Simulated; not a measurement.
## Geometry relaxation, with input and output: ZrN (part 2 of 2)

The same run, continued: ZrN (Fm-3m, 2 atoms in the cell); DFT PBE, scalar-relativistic, plane waves, PAW, no spin polarisation; cutoff 420 eV, 16×16×16 k-mesh, Gaussian smearing of 0.1 eV. The structure derives from an entry of the Crystallography Open Database.

**What the program printed, continued**
```
relax step   6: F+E_penalty+E_count = -4571.31300046 eV  Δ(F+E_penalty+E_count) = +1.246e-5 eV  max|allowed force component| = 5.752e-30 eV/Å  Δτ_max = 0.0000 Å  P = +0.001 GPa  Ω = 24.249 Å³  energy of the carried Pulay correction = -1.366e-5 eV  (7 SCF iters, accepted)
iter 1 solved again at ethr=3.02e-8 eV; its pass at ethr=3.10e-3 eV (dr2=5.13e-6 eV) is discarded
SCF iter   1: F=—  HF=-4571.313003 eV  |F-HF|=—  |Δ(HF+E_count)|=         —  Δρ=4.67e-7  dr2=1.75e-11  ethr=3.02e-8  ⟨swp⟩=3.2  Hψ=14973  notcnv=0
eigensolver tolerance schedule: the retry pair's looser diagonalisation over-reported the residual by 293316.32 of it (diagonalisation noise at an unbounded share of the residual, at the tolerance the schedule requests for it); recorded, not acted on — ethr = c·dr2/N_el stays at c = 1.0e-1
SCF iter   2: F=—  HF=-4571.313000 eV  |F-HF|=—  |Δ(HF+E_count)|=   2.07e-6  Δρ=2.65e-7  dr2=7.05e-12  ethr=1.00e-12  ⟨swp⟩=2.9  Hψ=4016  notcnv=0
iter 3 did not close the SCF: its close was put off for the readings that it lacked (scf_convergence_deferred on its scf_iter line)
SCF iter   3: F=-4571.313000 eV  HF=-4571.313000 eV  |F-HF|=0.00e0  |Δ(HF+E_count)|=  3.64e-12  Δρ=1.64e-7  dr2=2.37e-12  ethr=1.00e-12  ⟨swp⟩=1.0  Hψ=1885  notcnv=0
iter 4 did not close the SCF: its close was put off for the readings that it lacked (scf_convergence_deferred on its scf_iter line)
SCF iter   4: F=-4571.313000 eV  HF=-4571.313000 eV  |F-HF|=0.00e0  |Δ(HF+E_count)|=  1.82e-12  Δρ=9.96e-8  dr2=7.98e-13  ethr=1.00e-12  ⟨swp⟩=1.0  Hψ=1885  notcnv=0
iter 5 did not close the SCF: its close was put off for the readings that it lacked (scf_convergence_deferred on its scf_iter line)
SCF iter   5: F=-4571.313000 eV  HF=-4571.313000 eV  |F-HF|=9.09e-13  |Δ(HF+E_count)|=    0.00e0  Δρ=7.70e-8  dr2=4.75e-13  ethr=1.00e-12  ⟨swp⟩=1.0  Hψ=1885  notcnv=0
iter 6 did not close the SCF: its close was put off for the readings that it lacked (scf_convergence_deferred on its scf_iter line)
SCF iter   6: F=-4571.313000 eV  HF=-4571.313000 eV  |F-HF|=0.00e0  |Δ(HF+E_count)|=    0.00e0  Δρ=5.48e-8  dr2=2.40e-13  ethr=1.00e-12  ⟨swp⟩=1.0  Hψ=1885  notcnv=0
SCF iter   7: F=-4571.313000 eV  HF=-4571.313000 eV  |F-HF|=2.73e-12  |Δ(HF+E_count)|=  2.73e-12  Δρ=4.34e-8  dr2=1.52e-13  ethr=1.00e-12  ⟨swp⟩=2.0  Hψ=5592  notcnv=0
SCF 7 converged in 7 iterations: F = -4571.313000 eV  dr2 = 1.52e-13
relax step   7: F+E_penalty+E_count = -4571.31300046 eV  Δ(F+E_penalty+E_count) = -9.095e-13 eV  max|allowed force component| = 7.494e-30 eV/Å  Δτ_max = 0.0000 Å  P = +0.001 GPa  Ω = 24.249 Å³  stress off target by 8.94e-4 GPa  SCF on the basis re-selected at this cell (its energy is not comparable with the rows above)  (7 SCF iters)
```

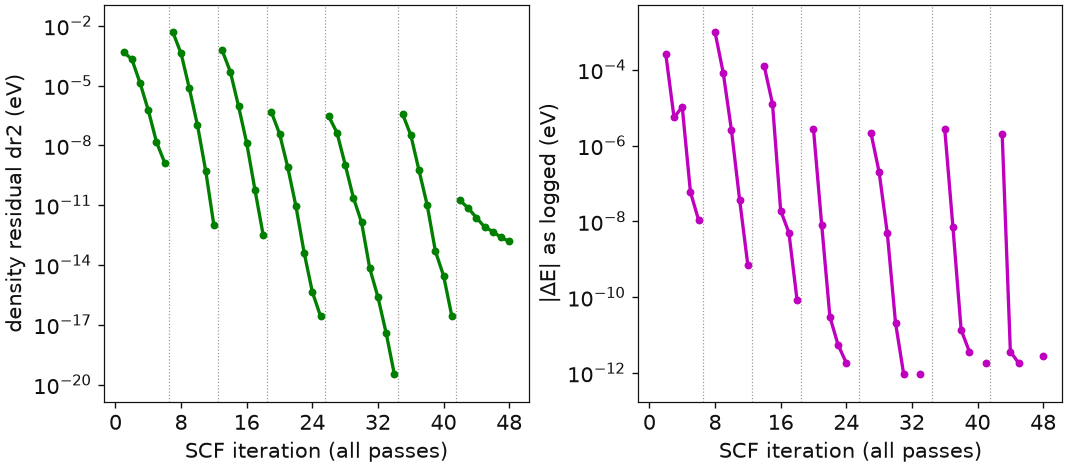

**Figure 1.** Convergence of the self-consistent field: density residual dr2 and size of the energy change against the SCF iteration. The dotted lines part the SCF passes of the relaxation: geometry steps, rejected trials and re-solves on a re-selected basis. The 7 passes take 6 to 9 iterations each, 48 in all.

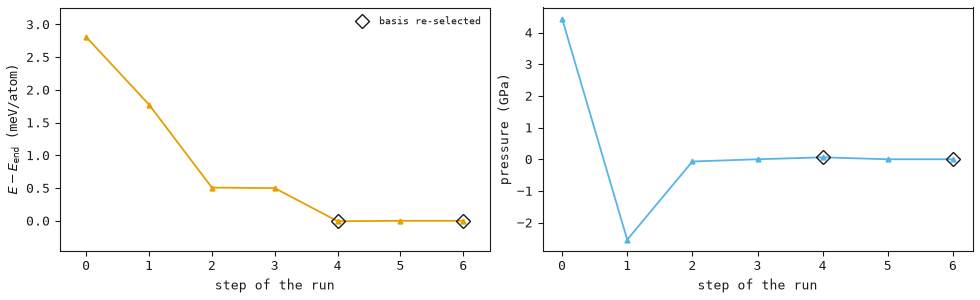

**Figure 2.** Progress of the relaxation, step by step (the first geometry is step 0 here and step 1 in the log).

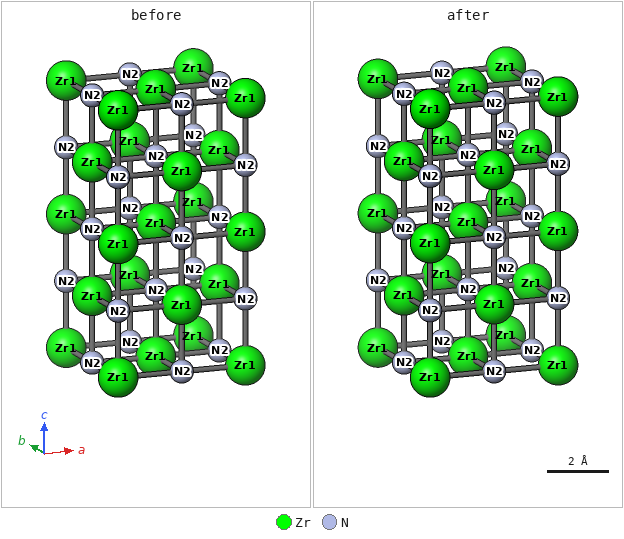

**Figure 3.** Before (left) and after (right) the relaxation, at one scale (ball-and-stick view of the cell 4 times as large as that of the calculation, set on its symmetry axes, repeated 1 × 1 × 2, seen at an oblique angle). No atom moves by more than 0.005 Å relative to the cell. The volume changes by +1.7 %, with a = b = c 4.568 → 4.595 Å (+0.6 %). Distances before and after: Zr1–N2 2.284 → 2.297 Å. The space group stays Fm-3m (No. 225). After 4 geometry steps the energy has fallen by 2.8 meV per atom. All forces vanish by symmetry, so only the cell relaxes. The pressure goes from 4.44 to 0.00 GPa. 1 further SCF at an unchanged geometry re-selected the plane-wave basis for the new cell. The energy change given includes the shifts at the re-selections in mid-walk, which come without any move. A last SCF at the same geometry on a re-selected plane-wave basis shifts the energy by next to nothing (0.0 meV per atom). (Atoms are counted from 1 in the order of the input.)

```
basis re-selected at this cell: Δ(F+E_penalty+E_count) = -9.095e-13 eV, ΔP = +0.000 GPa vs the last step (what re-selecting the basis moved, of the pressure what is left beyond the Pulay correction that the steps carried, after the strain that the cell walked since its last selection, with what the two solves' SCF thresholds leave and, on support functions, any second-order correction that the steps lacked; it is no measure of the basis error at this ecutwfc). This SCF's stress stands 8.94e-4 GPa from its target on what of the cell is left free (relax.cell.stress_tol is 5.00e-2 GPa) and its largest allowed force component is 7.49e-30 eV/Å (relax.f_tol is 5.00e-3 eV/Å): within both
SCF converged after 7 iterations
Free energy (F): -4571.313000 eV
Harris-Foulkes:  -4571.313000 eV  (|F-HF|=2.73e-12)
Internal energy: -4571.309226 eV  (E = F + TS)
E sigma→0 (E₀):  -4571.311113 eV
Entropy (-TS):   -0.003774 eV (-1.887 meV/atom)
Fermi energy:    17.562433 eV
--- Per-component energies (eV) ---
  E_band       = -27.960110
  E_kinetic    = 467.154401
  E_local      = -626.506170  (includes V_loc(G=0)·N_el)
  E_nonlocal   = 123.139420
  E_hartree    = 188.564665
  E_xc         = -224.169105
  E_vxc        = -270.613766  (∫ρ·V_xc dr)
  E_paw        = -3080.401578  (= ΣΔE_a)
  E_vpaw       = -98.263449  (= ΣTr[D̂ρ^β])
  E_aug_tail   = 0.000118  (compensation charges beyond the density's cutoff)
  E_ewald      = -1419.090977
  E_smearing   = -0.003774  (= −TS)
  E_closure    = -0.000000  (closes the sum)
  Σ components = -4571.313000   (vs F -4571.313000, Δ=0.00e0)
--- Forces (eV/Å), atoms counted from 1 ---
  atom   1  Zr    -0.00000000     0.00000000     0.00000000
  atom   2  N      0.00000000    -0.00000000     0.00000000
  max |Σ_I F_I| component: 7.10e-30 eV/Å
--- Stress (GPa, compression-positive) ---
        0.000894       0.000000      -0.000000
       -0.000000       0.000894      -0.000000
       -0.000000      -0.000000       0.000894
  P = ⅓ Tr σ = 0.0009 GPa (0.009 kbar)
--- Band table (eV; the first three rows and the last of 145) ---
  k-point 0: bands = ["-32.0421", "-9.6706", "-9.6706", "-9.6706", "1.3096", "14.9162", "14.9162", "14.9162", "17.1657", "17.1657", "17.1657", "19.1315", "19.1315"]
  k-point 1: bands = ["-32.0369", "-9.7189", "-9.6741", "-9.6741", "1.3884", "14.5691", "14.6812", "14.6812", "17.2865", "17.2865", "17.2883", "19.4238", "19.4238"]
  k-point 2: bands = ["-32.0222", "-9.8537", "-9.6842", "-9.6842", "1.6129", "13.7840", "14.1506", "14.1506", "17.5218", "17.5978", "17.5978", "20.1710", "20.1710"]
  k-point 144: bands = ["-31.8598", "-10.3027", "-10.3027", "-10.0806", "2.4346", "12.1550", "12.8264", "12.8264", "18.5754", "18.5754", "22.0569", "22.1220", "23.4266"]
--- Relaxed structure (5 steps of the walk, 5 accepted, 2 SCFs on fresh bases) ---
  F+E_penalty+E_count = -4571.31300046 eV   max|allowed force component| = 7.494e-30 eV/Å   (the final SCF, on the basis selected at the relaxed cell)
  cell:  # Å, volume = 24.2492 Å³
    - [1.416752270709016e-33, 2.297325879328797, 2.297325879328797]
    - [2.297325879328797, -1.7555148957085585e-34, 2.297325879328797]
    - [2.297325879328797, 2.297325879328797, -8.916901057567279e-35]
  atoms:
    - { symbol: Zr, position: [-8.712465947825086e-34, 6.18304035006927e-34, 5.058851195511091e-34] }
    - { symbol: N, position: [0.5, 0.5, 0.5] }
```

**Trajectory as extended XYZ (Å, eV, eV/Å), 7 frames, from step=1 to step=7**
```
2
Lattice="0.0000 2.2842 2.2842 2.2842 0.0000 2.2842 2.2842 2.2842 0.0000" Properties=species:S:1:pos:R:3:forces:R:3 step=1 energy=-4571.30738 pressure_GPa=4.44
Zr    0.0000    0.0000    0.0000    0.0000   0.0000   0.0000
N     2.2842    2.2842    2.2842    0.0000   0.0000   0.0000
2
Lattice="0.0000 2.3050 2.3050 2.3050 0.0000 2.3050 2.3050 2.3050 0.0000" Properties=species:S:1:pos:R:3:forces:R:3 step=2 energy=-4571.30945 pressure_GPa=-2.54
Zr    0.0000    0.0000    0.0000    0.0000   0.0000   0.0000
N     2.3050    2.3050    2.3050    0.0000   0.0000   0.0000
2
Lattice="0.0000 2.2973 2.2973 2.2973 0.0000 2.2973 2.2973 2.2973 0.0000" Properties=species:S:1:pos:R:3:forces:R:3 step=3 energy=-4571.31199 pressure_GPa=-0.07
Zr    0.0000    0.0000    0.0000    0.0000   0.0000   0.0000
N     2.2973    2.2973    2.2973    0.0000   0.0000   0.0000
2
Lattice="0.0000 2.2971 2.2971 2.2971 0.0000 2.2971 2.2971 2.2971 0.0000" Properties=species:S:1:pos:R:3:forces:R:3 step=4 energy=-4571.31200 pressure_GPa=0.00
Zr    0.0000    0.0000    0.0000    0.0000   0.0000   0.0000
N     2.2971    2.2971    2.2971    0.0000   0.0000   0.0000
2
Lattice="0.0000 2.2971 2.2971 2.2971 0.0000 2.2971 2.2971 2.2971 0.0000" Properties=species:S:1:pos:R:3:forces:R:3 step=5 energy=-4571.31301 pressure_GPa=0.06
Zr    0.0000    0.0000    0.0000    0.0000   0.0000   0.0000
N     2.2971    2.2971    2.2971    0.0000   0.0000   0.0000
2
Lattice="0.0000 2.2973 2.2973 2.2973 0.0000 2.2973 2.2973 2.2973 0.0000" Properties=species:S:1:pos:R:3:forces:R:3 step=6 energy=-4571.31300 pressure_GPa=0.00
Zr    0.0000    0.0000    0.0000    0.0000   0.0000   0.0000
N     2.2973    2.2973    2.2973    0.0000   0.0000   0.0000
2
Lattice="0.0000 2.2973 2.2973 2.2973 0.0000 2.2973 2.2973 2.2973 0.0000" Properties=species:S:1:pos:R:3:forces:R:3 step=7 energy=-4571.31300 pressure_GPa=0.00
Zr    0.0000    0.0000    0.0000    0.0000   0.0000   0.0000
N     2.2973    2.2973    2.2973    0.0000   0.0000   0.0000
```

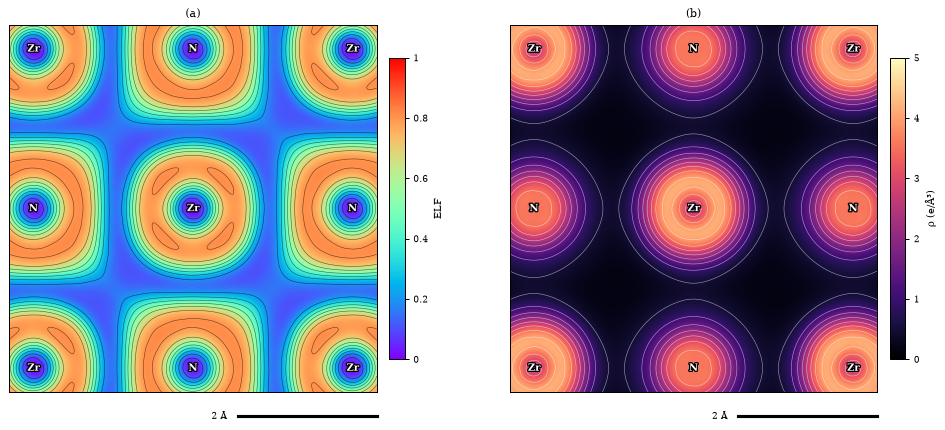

**Figure 4.** (a) ELF; (b) valence pseudo-density on the (001) plane of the conventional cell. The plane passes through Zr and N nuclei. Zr–N (2.30 Å): the density is about 0.45 e/Å³ at the midpoint; the ELF peaks at about 0.80 in the valence shell of N, 0.7 Å from its nucleus, and drops to about 0.15 between the two atoms; no shared pair; the contact is polar. Away from the nuclei the density in this plane falls to 0.17 e/Å³ at its lowest. The strong features right at Zr lie inside the PAW spheres (semicore, d or f shells) and say nothing about bonding. In a PAW calculation such maps are meaningful between the atoms, not at the nuclei.

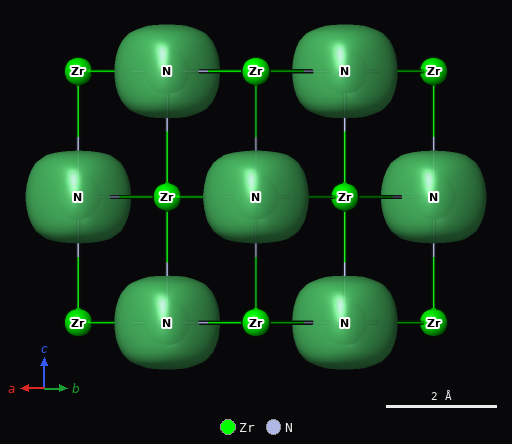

**Figure 5.** Isosurface of the electron localisation function at 0.65 (green), seen along [110]. Only the valence region is drawn (cores and ρ < 0.01 e/Å³ removed). Sticks mark near contacts. The outline is the cell set on symmetry axes. Values along some short contacts: Zr–N (2.30 Å): the ELF peaks at about 0.80 in the valence shell of N, 0.7 Å from its nucleus, and drops to about 0.15 between the two atoms (a polar contact without a shared pair, in a metal).

This output came from the following input.

**The input**
```yaml
crystal:
  lattice:
    - [0.0, 2.28423, 2.28423]
    - [2.28423, 0.0, 2.28423]
    - [2.28423, 2.28423, 0.0]
  atoms:
    - { symbol: Zr, position: [0.0, 0.0, 0.0] }
    - { symbol: "N", position: [0.5, 0.5, 0.5] }
basis:
  ecutwfc: 420
kpoints:
  mp_grid: { grid: [16, 16, 16] }
hamiltonian:
  xc: pbe
scf:
  occupations: { method: gaussian, width: 0.1 }
output:
  forces: true
  stress: true
  eigenvalues: true
  write_density: true
  write_potential: true
  elf: true
  volumetric_format: npy
relax:
  adjacent_minimum: "off"
  f_tol: 0.005
  max_steps: 80
  cell: { stress_tol: 0.05 }
```

Launched with:
```bash
dft run input.yaml --threads 1 --pin off --max-ram 3072MiB --backend cpu --events-out ev --progress --plain --runs-dir out
```

**Results in brief**

| quantity | value |
| --- | --- |
| outcome | converged |
| space group (tolerance 0.01 Å) | Fm-3m (225) |
| electrons treated | 17 |
| free energy | −4571.3130 eV |
| Fermi energy | 17.562 eV |
| gap on the k-point mesh | none (metallic) |
| pressure | 0.00 GPa |
| final volume | 24.25 Å³ |
| largest force (length of the vector) at the end | under 0.001 eV/Å |
| final cell | a = 3.249 Å, b = 3.249 Å, c = 3.249 Å, α = 60.00°, β = 60.00°, γ = 60.00° |
| hardware | 1 thread of Intel Xeon @ 2.50GHz (Skylake/Cascade Lake), 189 GiB of memory available, shared host |
| wall time | 65 s |
| peak memory | 0.37 GiB |

**Remarks**

The cell holds an odd number of electrons but the run has no spin polarisation.
